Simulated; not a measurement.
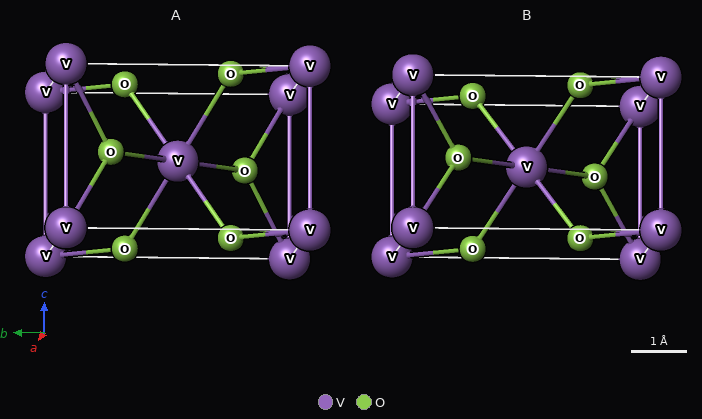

Two geometries of solid VO2 (built on the database_136 type) (coarse preliminary run), drawn at one scale. One is the start of a relaxation, the other its converged end. Style: ball-and-stick. Shown: the cell of the calculation, from a free direction.

Computed with an electronic-structure code, DFT PBE, scalar-relativistic, plane waves, PAW. Settings: plane-wave cutoff 420 eV; k-point mesh 4 × 4 × 6; occupations gaussian; smearing width 0.1 eV; collinear spin; cell and atoms relaxed; force threshold 0.04 eV/Å; at most 70 steps.

Which of the two is the end point?

Structure B is the relaxed one. Case: structure listed in a database for this formula (P4_2/mnm, No. 136). After 5 accepted moves (7 points after the start) the energy has fallen by 51.2 meV per atom. The largest force component goes from 0.15 to 0.00029 eV/Å. The pressure goes from −8.87 to −0.09 GPa. The SCF was repeated twice at an unchanged geometry on a basis and grid sized afresh for the cell, which shifted the energy by 0.4 meV per atom at most. The atoms keep their places relative to the cell (all moves are under 0.005 Å). The drawn cell changes as follows: a = b 4.507 → 4.586 Å (+1.7 %), c 3.044 → 2.836 Å (−6.8 %); the volume changes by −3.6 %. Among the contacts that change: V–V 3.044 → 2.836 Å, O–V 1.987 → 1.922 Å, O–V 1.910 → 1.945 Å. Among the angles between lasting bonds that change: V–O–V 100.0° → 95.1°, V–O–V 130.0° → 132.5°. The space group stays P4_2/mnm (No. 136). The run took 53 s on 1 thread of Intel(R) Xeon(R) Platinum 8488C (Sapphire Rapids) (shared host), peak memory 0.43 GiB.
